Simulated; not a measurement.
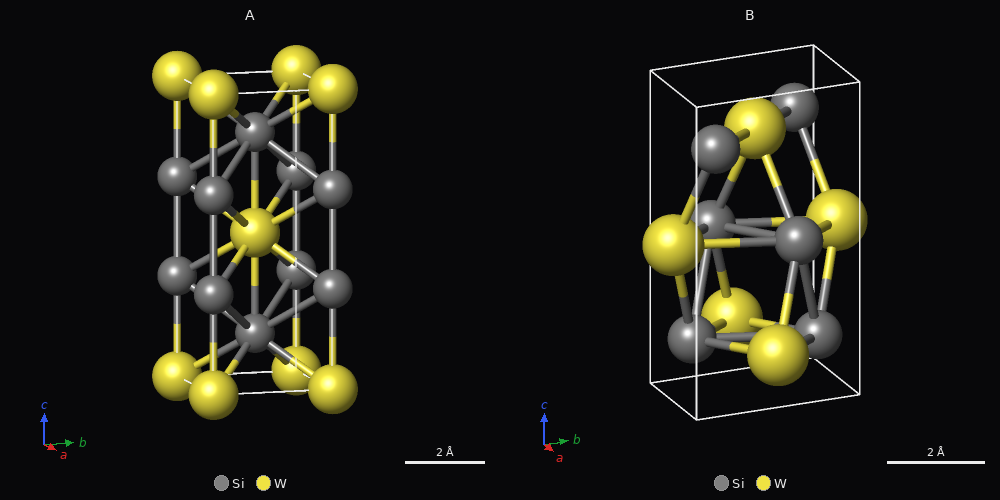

Two structures of Si₂W, each relaxed (cell and atoms) at zero pressure; conventional cells in solid outline, small ones repeated, each panel with its own scale. Alike in all runs: unnamed code; functional LDA; potentials built-in PAW; cutoff 420 eV; occupations fermi-dirac, width 0.05 eV; no spin polarisation; no spin-orbit coupling.

> Name the structure in each panel.

A: 6 atoms a cell on a body-centred tetragonal lattice, I4/mmm; B: 9 atoms a cell on a primitive hexagonal lattice, P6₂22.

> Rank them by energy, lowest first.

A, then B (+67 meV/atom), static energies at zero smearing.

> Collect the results in a table.

| panel | space group | E − E(lowest) (meV/atom) | volume (Å³/atom) | gap (eV) |
| --- | --- | --- | --- | --- |
| A | I4/mmm | 0 | 13.1 | metal |
| B | P6₂22 | 67 | 13.1 | 0.21 |

The starts are database entries or structure types tried for this composition, and the most stable form need not be among them. Gaps are the least found among the computed k-points; where the band edges lie elsewhere, the true gap is smaller, at times by an eV.

Caveat: the plane-wave basis is chosen anew once the cell has moved, so the energies of steps on either side of that aren't comparable; spin-orbit coupling is left out, which shifts the gaps of compounds of heavy elements; semilocal functionals give gaps below the measured ones; gaps of a few tenths of an eV or less are fragile: at this level of theory the bands may already be inverted off the mesh, while measured gaps, where the compound is known, are often wider than semilocal functionals give.

Of two timed runs behind this (LDA cell relaxation; inputs of 3 to 9 atoms), the shorter needed 14 s of wall time and the longer 28 s, on 2 to 4 threads of Arm Neoverse V2 or Intel Xeon at 2.5 GHz (Skylake/Cascade Lake). Launch command of the longer: `dft run input.yaml --threads 4 --pin off --max-ram 11264MiB --backend cpu --events-out ev --progress --plain --runs-dir out`. The hosts were shared, and the program was a development build.
